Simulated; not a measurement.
Co₃O₄

Co₃O₄, 56 atoms, a = 7.98 Å, b = 7.98 Å, c = 7.98 Å, α = 90.00°, β = 90.00°, γ = 90.00°.

Space group Fd-3m; the SCF solution may not be the lowest one; the program warned that another magnetic order may lie lower; spin-polarised.

All numbers below come from DFT PBEsol, scalar-relativistic, plane waves, PAW.

### Predict the valence pseudo-density, electron localisation function and spin density between the atoms.

Co–O (1.90 Å): ρ is about 0.74 e/Å³ halfway; the ELF peaks at about 0.85 in the valence shell of O, 0.6 Å from its nucleus, and is about 0.20 at the midpoint; no shared electron pair shows on this line.
The spin density sits on Co: +2.1 μB (×8) in one cell of 56 atoms, with smaller moments on other sites: Co (up to +0.12 μB) and O (up to +0.08 μB): parallel moments (a ferromagnetic arrangement) in this solution. The cell of the calculation (14 atoms) carries 6.0 μB of net spin moment.

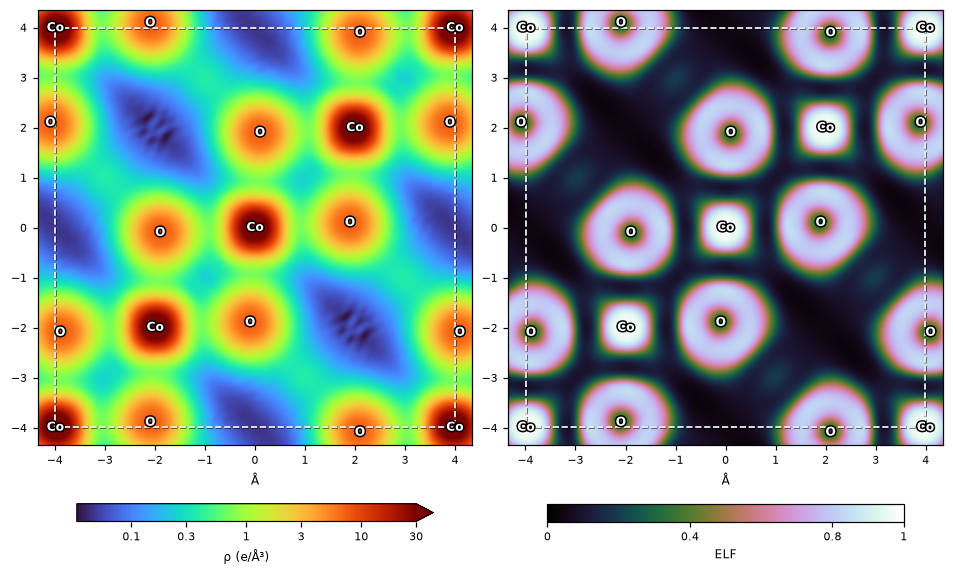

Computed valence pseudo-density and electron localisation function on the (100) plane of the conventional cell, in this order. 

The density is the valence pseudo-density of a PAW calculation; it isn't the true density close to the nuclei.

The PBEsol cell relaxation behind this (14 atoms in its input) took 1.9 min of wall time on 4 threads of AMD EPYC 7R43 (Zen 3), with a peak memory of 1 GiB. Command: `dft run input.yaml --threads 4 --pin off --max-ram 10240MiB --backend cpu --events-out ev --progress --plain --runs-dir out`. The host was shared, so the time is rough. The program was a development build.
